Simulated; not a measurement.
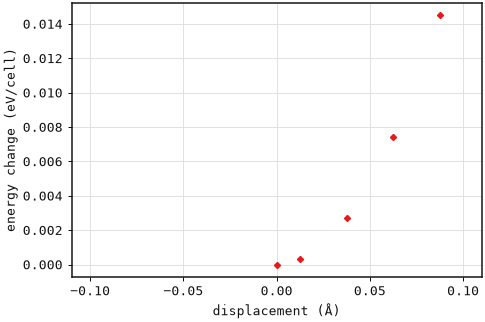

The plot gives the computed energy change against displacement for MnIr, space group P4/mmm (No. 123).

Starting cell:
```xyz
2
Lattice="2.7259 0.0000 0.0000 0.0000 2.7259 0.0000 0.0000 0.0000 3.6430" Properties=species:S:1:pos:R:3 pbc="T T T"
Mn    1.3629    1.3629    1.8215
Ir    0.0000    0.0000    0.0000
```

Computed with an electronic-structure code: all atoms of one element of a crystal moved along a line, all else fixed, by plane-wave density functional theory with PAW datasets, free energies less that of the undisturbed cell; scalar-relativistic. Level: PBEsol, collinear spin.

| setting | value |
| --- | --- |
| wave cutoff | 420 eV |
| k mesh | 18×18×14 |
| occupations | Gaussian |
| smearing width | 0.15 eV |
| k shift | (0, 0, 0) (mesh steps) |
| start | as given |
| moved element | Mn |
| direction | (0, 1, 0) (Cartesian unit vector) |

The points at displacement −0.075, −0.025, 0.05 and 0.1 follow from computed ones by symmetry.

The points at displacement −0.1000 Å, −0.0750 Å, −0.0500 Å, −0.0250 Å, 0.0250 Å, 0.0500 Å, 0.0750 Å and 0.1000 Å are left out of the plot. What values does the calculation give there?

```json
{"displacement (Å)": "-0.1000", "energy change (eV/cell)": "0.0190"}
{"displacement (Å)": "-0.0750", "energy change (eV/cell)": "0.0107"}
{"displacement (Å)": "-0.0500", "energy change (eV/cell)": "0.0047"}
{"displacement (Å)": "-0.0250", "energy change (eV/cell)": "0.0012"}
{"displacement (Å)": "0.0250", "energy change (eV/cell)": "0.0012"}
{"displacement (Å)": "0.0500", "energy change (eV/cell)": "0.0047"}
{"displacement (Å)": "0.0750", "energy change (eV/cell)": "0.0107"}
{"displacement (Å)": "0.1000", "energy change (eV/cell)": "0.0190"}
```

Note: reference crystal is not relaxed; state may not be the lowest.

Time and hardware: 9 of the runs behind this (PBEsol single point; inputs of 2 atoms) took 29 to 85 s of wall time each (median 80 s), on one thread of Intel Xeon 6975P-C (Granite Rapids). Launch command: `dft run input.yaml --threads 1 --pin off --max-ram 2560MiB --backend cpu --events-out ev --progress --plain --runs-dir out`. The hosts were shared, so the times are rough. The program was a development build.
